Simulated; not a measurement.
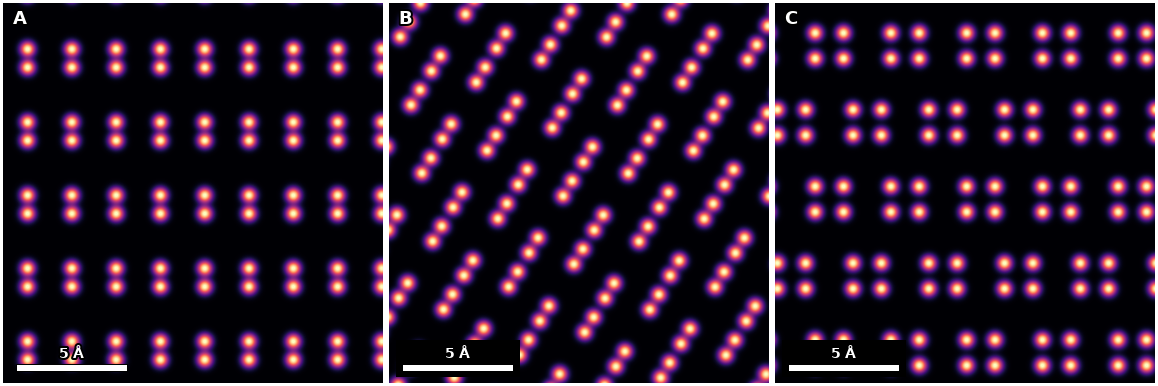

Three views of Ge (P6_3/mmc, No. 194) along different zone axes. Simulated incoherent Z contrast: every atom adds Z^1.7 spread by a probe of 0.50 Å full width; channelling and multiple scattering are left out. The display is stretched by a gamma of 0.8; percentages refer to the linear signal. Structure: the geometry relaxed with DFT PBE, scalar-relativistic, plane waves, PAW.

```
Ge
1.0
     4.05782    0.00000    0.00000
    -2.02891    3.51418    0.00000
     0.00000    0.00000    6.69500
Ge
4
Direct
  0.66667 0.33333 0.06285
  0.33333 0.66667 0.56285
  0.66667 0.33333 0.43715
  0.33333 0.66667 0.93715
```

> Match the panels to the zone axes [101], [210] and [211].

A is [210]: projected cell 2.03 × 3.35 Å, 90°, plane group p2mm. B is [211]: projected cell 3.16 × 3.16 Å, 100°, plane group c2mm. C is [101]: projected cell 3.47 × 3.92 Å, 116°, plane group c2mm.

The PBE cell relaxation behind this (4 atoms in its input) took 46 s (wall time) on one thread (processor not recorded). The program was a development build.
